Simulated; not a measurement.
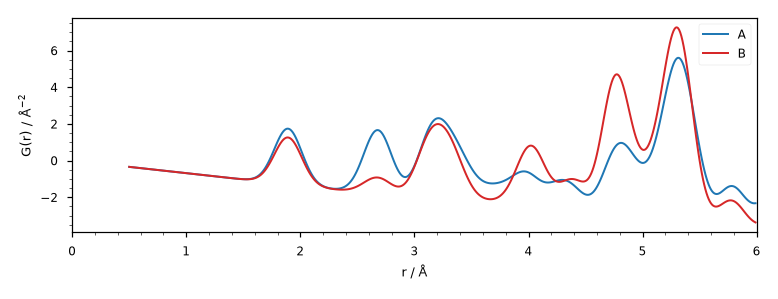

Two calculated pair distribution functions of the same structure of CsBrF6, one with X-ray weights (atomic numbers) and one with neutron weights (tabulated coherent scattering lengths, natural isotope mix where the element has one), both with peak width σ = 0.12 Å. Basis of the simulation: coordinates from a relaxation (final pressure about 1.2 GPa) with the program, DFT, PAW plane waves, pbe.

Question: Which curve is the neutron PDF?

Answer: Curve A is the neutron PDF and B the X-ray PDF. The weight that changes most is that of F–F (first at 2.66 Å): 0.14 for X-rays, 0.54 for neutrons.

Question: Give the weight with which each partial g(r) enters the total (Faber–Ziman weights, summing to 1).

Answer:
```
 pair  X-ray  neutron
  F–F   0.14     0.54
 F–Cs   0.29     0.17
 F–Br   0.18     0.22
Cs–Cs   0.15     0.01
Cs–Br   0.19     0.03
Br–Br   0.06     0.02
```

Scattering lengths used: F 5.65 fm, Cs 5.42 fm, Br 6.79 fm.

The run behind this (8 atoms in its input) needed 62 s of wall time on 2 threads of AMD EPYC 7R43 (Zen 3), with a peak memory of 0.5 GiB. The host was shared with other jobs. The program was a development build.
